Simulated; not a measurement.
## Run report: Cu, geometry relaxation (part 1 of 3)

The run: geometry relaxation of Cu (slab, 16 atoms in the cell). Method and program: DFT PBE+D3(BJ), scalar-relativistic, plane waves, PAW, no spin polarisation.

The structure derives from an entry of the Crystallography Open Database. The input holds or restrains some coordinates. It belongs to a series of runs on one base structure; here: clean slab, lower planes held. Figures and captions count atoms from 1; the log counts them from 0 in places.

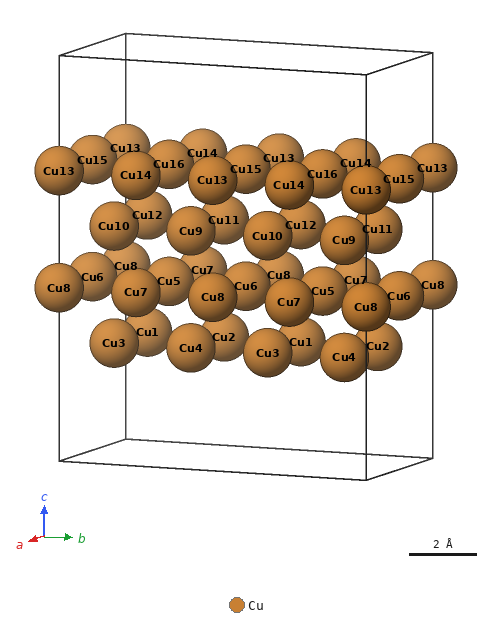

**Figure 1.** The starting structure (spheres-only view of the 1 × 2 repeat of the cell, with the vacuum cut short, seen slightly off an axis; atoms are numbered from 1 in the order of the input). An atom can appear more than once, as a periodic image.

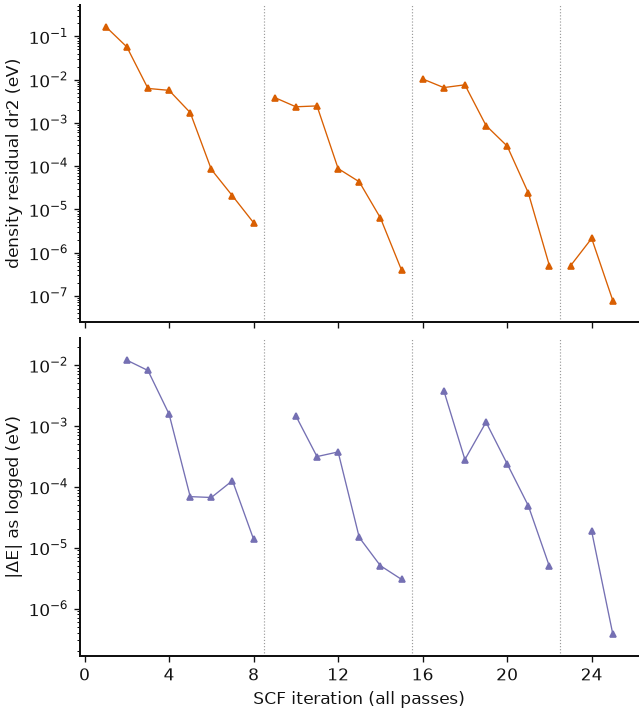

**Figure 2.** Convergence of the self-consistent field: density residual dr2 and size of the energy change against the SCF iteration. The dotted lines part the SCF passes of the relaxation: geometry steps, rejected trials and re-solves on a re-selected basis. The passes take 8, 7, 7 and 3 iterations.

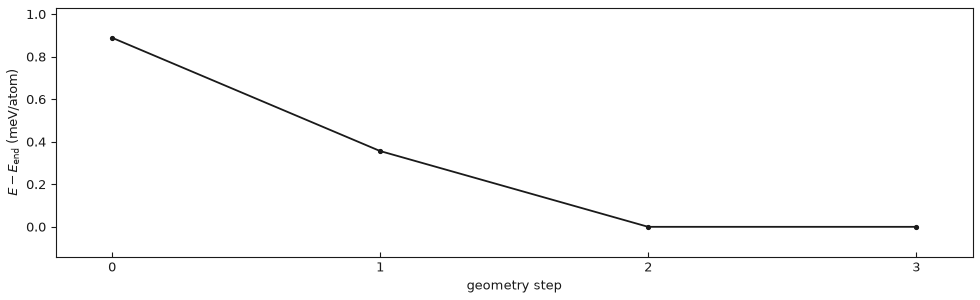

**Figure 3.** Progress of the restrained relaxation, step by step (the first geometry is step 0 here and step 1 in the log).

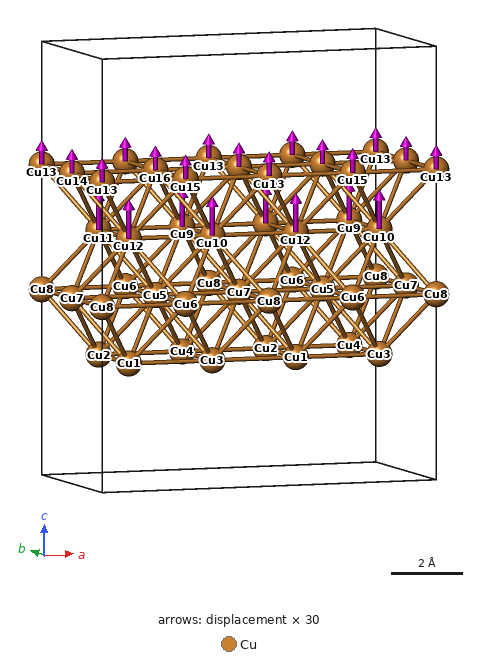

**Figure 4.** The starting structure with the displacements as pink arrows, magnified 30 times (ball-and-stick view of the 2 × 1 repeat of the cell, with the vacuum cut short, seen slightly off an axis). The largest moves, 0.038 Å, are those of Cu9, Cu10, Cu11 and Cu12. The cell stays as it was. Distances before and after: Cu5–Cu10 2.520 → 2.546 Å, Cu10–Cu13 2.520 → 2.510 Å. Over 3 geometry steps the energy falls by 0.9 meV per atom. The largest force component left free by the constraints goes from 0.22 to 0.0021 eV/Å. (Atoms are counted from 1 in the order of the input.)

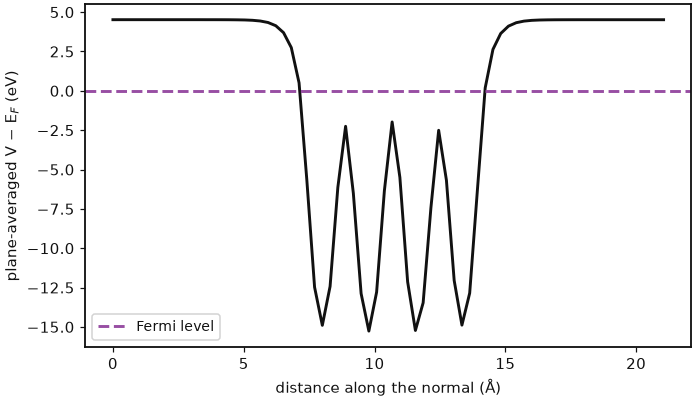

**Figure 5.** Plane average of the electrostatic potential energy of an electron across the cell, from the Fermi level. The vacuum level lies 4.52 eV above the Fermi level.

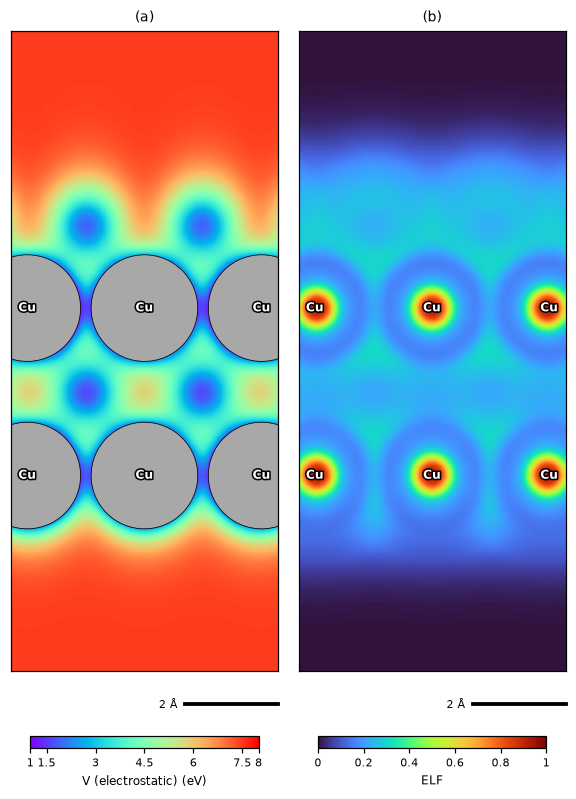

**Figure 6.** (a) electrostatic potential (local pseudopotential plus Hartree) felt by an electron; (b) ELF on the (100) plane of the calculation cell, a cut from vacuum to vacuum. Grey discs, where drawn, cover atomic cores. Cu–Cu (2.52 Å): the ELF is about 0.25 at the midpoint (no shared electron pair). The strong features right at Cu lie inside the PAW spheres (semicore, d or f shells) and say nothing about bonding. The plotted fields are those of the smooth pseudo-waves, so they aren't physical inside the PAW spheres.

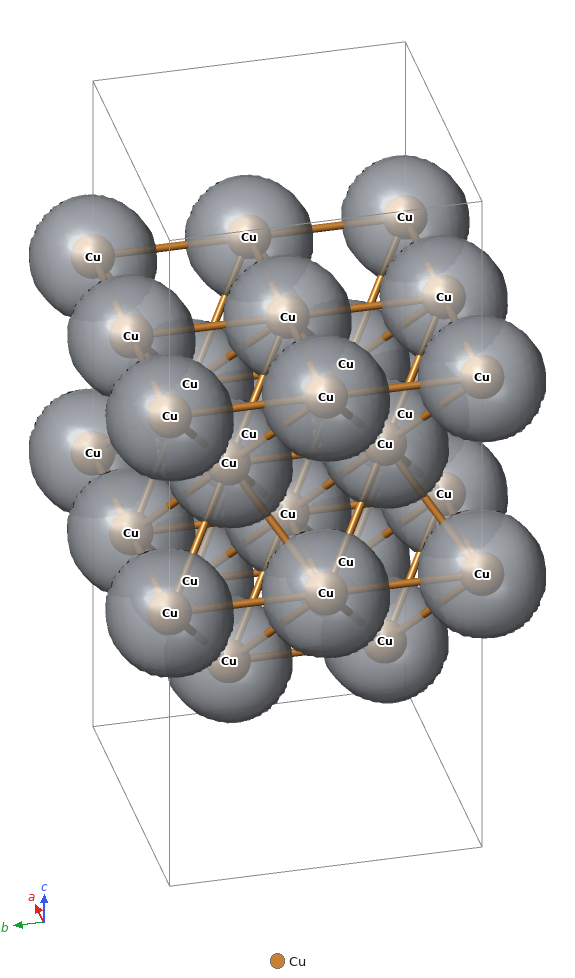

**Figure 7.** Isosurface of the valence pseudo-density at 0.4 e/Å³ (grey), seen at an oblique angle. Sticks mark near contacts. At this value the density breaks into separate islands; it holds about 90 % of the electrons treated as valence (semicore included). It is pinched off along the Cu–Cu (2.51 Å) contacts. On the grid the lowest density along these lines, outside the cores, is 0.29 e/Å³ (Cu–Cu, 2.51 Å).

The input that produced these results follows, with the program's output.

The input
```yaml
crystal:
  lattice:
    - [5.0393684366, 0.0, 0.0]
    - [0.0, 5.0393684366, 0.0]
    - [0.0, 0.0, 21.3450573916]
  atoms:
    - { symbol: Cu, position: [0.25, 0.25, 0.3747940262] }
    - { symbol: Cu, position: [0.25, 0.75, 0.3747940262] }
    - { symbol: Cu, position: [0.75, 0.25, 0.3747940262] }
    - { symbol: Cu, position: [0.75, 0.75, 0.3747940262] }
    - { symbol: Cu, position: [0.5, 0.5, 0.4582646754] }
    - { symbol: Cu, position: [0.5, 0.0, 0.4582646754] }
    - { symbol: Cu, position: [0.0, 0.5, 0.4582646754] }
    - { symbol: Cu, position: [0.0, 0.0, 0.4582646754] }
    - { symbol: Cu, position: [0.75, 0.75, 0.5417353246] }
    - { symbol: Cu, position: [0.75, 0.25, 0.5417353246] }
    - { symbol: Cu, position: [0.25, 0.75, 0.5417353246] }
    - { symbol: Cu, position: [0.25, 0.25, 0.5417353246] }
    - { symbol: Cu, position: [0.0, 0.0, 0.6252059738] }
    - { symbol: Cu, position: [0.0, 0.5, 0.6252059738] }
    - { symbol: Cu, position: [0.5, 0.0, 0.6252059738] }
    - { symbol: Cu, position: [0.5, 0.5, 0.6252059738] }
basis:
  ecutwfc: 420
kpoints:
  mp_grid: { grid: [4, 4, 1] }
hamiltonian:
  xc: pbe
  dispersion: d3bj
scf:
  occupations: { method: gaussian, width: 0.1 }
output:
  forces: true
  eigenvalues: true
  write_density: true
  write_potential: true
  elf: true
  volumetric_format: npy
relax:
  adjacent_minimum: "off"
  f_tol: 0.03
  max_steps: 70
  constraints: [{ sites: [0, 1, 2, 3, 4, 5, 6, 7] }]
efield:
  axis: 3
  dipole_correction: true
  ramp_width: 0.04
```

Launch command:
```bash
dft run input.yaml --threads 8 --pin off --max-ram 20480MiB --backend cpu --events-out ev --progress --plain --runs-dir out
```

What the program printed
```
Engine: dft, aarch64-unknown-linux-gnu
Pseudopotentials: kind: paw
Pseudopotential: Cu, paw, valence charge 19, recommended cutoff 420 eV (normal), Cu.paw
Functional definition: PBE
  parameter kappa = 0.804
  parameter beta = 0.06672455060314922
  exchange = pbe_x(kappa = kappa, mu = beta*pi^2/3)
  correlation = pbe_c(beta = beta)
Crystal: 16 atoms, lattice volume = 542.063 Å³
Basis set: ecut = 420 eV, 10651 PW (Γ), exchange–correlation on 72×72×288 points (8 copies of the dense FFT grid, shifted against one another)
Bands: 183, of which v1, the nominal top of the filled ones, is band 152 counted from 1 (151 counted from 0)
Symmetry: 32 space group operations
k-points: 6 of 16
Non-local potential: Cu, projectors of the file, l = 0: 3, l = 1: 2, l = 2: 3, l = 3: 1
PAW form: soft (Blöchl's): semilocal exchange-correlation on the pseudo side does not see the compensation charge
PAW one-centre angular grid: Cu, 590 points (default); XC on 64 Gauss nodes
Initial density: superposition of atomic densities (neutral atoms: chi_scale 0, normalization atom), corrected by the library's trained network
Initial wavefunctions: pseudopotential atomic-orbital guess
Functional: x = pbe(κ = 0.804, μ = 0.2195149727645171), c = pbe(β = 0.06672455060314922)
SCF iter   1: F=—  HF=-106004.439132 eV  |F-HF|=—  |Δ(HF+E_count)|=         —  Δρ=2.39e-3  dr2=1.69e-1  ethr=1.77e-3  p=0.000 e·Å  D=7.85e-14 V/Å  ΔV_dip=-0.00 eV  dr2_dipole=1.11e-7  V_vac-E_F(+/−)=4.45/4.45 eV  ⟨swp⟩=7.3  Hψ=4530  notcnv=0  defer=55
efield: sawtooth ramp at fractional position 0.9800 (placed from the atoms, in the widest stretch of the axis that holds none; the zero of the levels goes with the place), width 0.0400; the density the first Hamiltonian is built on has a dipole p = 0.000 e·Å; the dipole correction subtracts the counter field D = 7.85e-14 V/Å, which shifts the + side's vacuum level by -0.00 eV against the − side's; the planar-averaged density in the ramp window peaks in size at 5.6e-5 e/Å³
preconditioner: auto → LDOS  [metal: Δε(μ)=0.070 eV  Ē_g=8.159 eV  σ=0.100 eV  W_gap=0.38  n_scr=120 (ndim 8)  ℏωp=21.2 eV  f_vac=0.609  D(μ)=9.66/eV (n_scr^D=60)  β→1.0]
SCF iter   2: F=—  HF=-106004.451110 eV  |F-HF|=—  |Δ(HF+E_count)|=   1.20e-2  Δρ=4.01e-3  dr2=5.73e-2  ethr=5.57e-5  p=-0.000 e·Å  D=-7.27e-5 V/Å  ΔV_dip=0.00 eV  dr2_dipole=2.18e-6  V_vac-E_F(+/−)=4.51/4.51 eV  ⟨swp⟩=2.0  Hψ=1788  notcnv=0  defer=116
SCF iter   3: F=—  HF=-106004.442992 eV  |F-HF|=—  |Δ(HF+E_count)|=   8.12e-3  Δρ=8.78e-4  dr2=6.27e-3  ethr=1.89e-5  p=0.000 e·Å  D=2.39e-5 V/Å  ΔV_dip=-0.00 eV  dr2_dipole=2.39e-7  V_vac-E_F(+/−)=4.49/4.49 eV  ⟨swp⟩=2.0  Hψ=1464  notcnv=0  defer=116
SCF iter   4: F=—  HF=-106004.444550 eV  |F-HF|=—  |Δ(HF+E_count)|=   1.56e-3  Δρ=7.98e-4  dr2=5.66e-3  ethr=2.06e-6  p=-0.000 e·Å  D=-5.57e-5 V/Å  ΔV_dip=0.00 eV  dr2_dipole=7.85e-6  V_vac-E_F(+/−)=4.50/4.50 eV  ⟨swp⟩=2.7  Hψ=1496  notcnv=0  defer=116
SCF iter   5: F=—  HF=-106004.444481 eV  |F-HF|=—  |Δ(HF+E_count)|=   6.88e-5  Δρ=5.16e-4  dr2=1.73e-3  ethr=1.86e-6  p=0.000 e·Å  D=4.83e-5 V/Å  ΔV_dip=-0.00 eV  dr2_dipole=7.98e-7  V_vac-E_F(+/−)=4.51/4.51 eV  ⟨swp⟩=2.0  Hψ=1441  notcnv=0  defer=116
SCF iter   6: F=—  HF=-106004.444414 eV  |F-HF|=—  |Δ(HF+E_count)|=   6.66e-5  Δρ=1.37e-4  dr2=8.37e-5  ethr=5.68e-7  p=-0.000 e·Å  D=-1.24e-5 V/Å  ΔV_dip=0.00 eV  dr2_dipole=1.03e-7  V_vac-E_F(+/−)=4.52/4.51 eV  ⟨swp⟩=2.0  Hψ=1447  notcnv=0  defer=116
SCF iter   7: F=—  HF=-106004.444540 eV  |F-HF|=—  |Δ(HF+E_count)|=   1.26e-4  Δρ=7.67e-5  dr2=2.05e-5  ethr=7.40e-9  p=0.000 e·Å  D=1.35e-5 V/Å  ΔV_dip=-0.00 eV  dr2_dipole=1.64e-9  V_vac-E_F(+/−)=4.52/4.52 eV  ⟨swp⟩=40.0  Hψ=12981  notcnv=0
SCF iter   8: F=-106004.444554 eV  HF=-106004.444554 eV  |F-HF|=1.88e-7  |Δ(HF+E_count)|=   1.37e-5  Δρ=3.63e-5  dr2=4.90e-6  ethr=6.73e-9  p=-0.000 e·Å  D=-4.38e-6 V/Å  ΔV_dip=0.00 eV  dr2_dipole=3.18e-8  V_vac-E_F(+/−)=4.52/4.52 eV  ⟨swp⟩=15.0  Hψ=9932  notcnv=0
SCF 1 converged in 8 iterations: F = -106004.444554 eV  dr2 = 4.90e-6
  greatest PAW one-centre occupation: 1.000 electrons in one spin orbital (limit 2), on the Cu atom at site 15 (counted from 0), in its partial waves of l = 0
relax step   1: F+E_penalty+E_count = -106004.44455397 eV  Δ(F+E_penalty+E_count) = +0.000e0 eV  max|allowed force component| = 2.240e-1 eV/Å  Δτ_max = 0.0000 Å  (8 SCF iters, dr2 threshold 2.25e-5 eV, accepted)
Initial density: handed on by an earlier stage of this run
Initial wavefunctions: those handed on with the density
iter 1 solved again at ethr=1.28e-6 eV; its pass at ethr=3.10e-3 eV (dr2=3.89e-3 eV) is discarded
```

Cost: a run of the PBE+D3(BJ) relaxation behind this (16 atoms in its input) took 17 s of wall time on 8 threads of Intel Xeon 6975P-C (Granite Rapids), with a peak memory of 2.4 GiB. The host was shared with other jobs. The program was a development build.
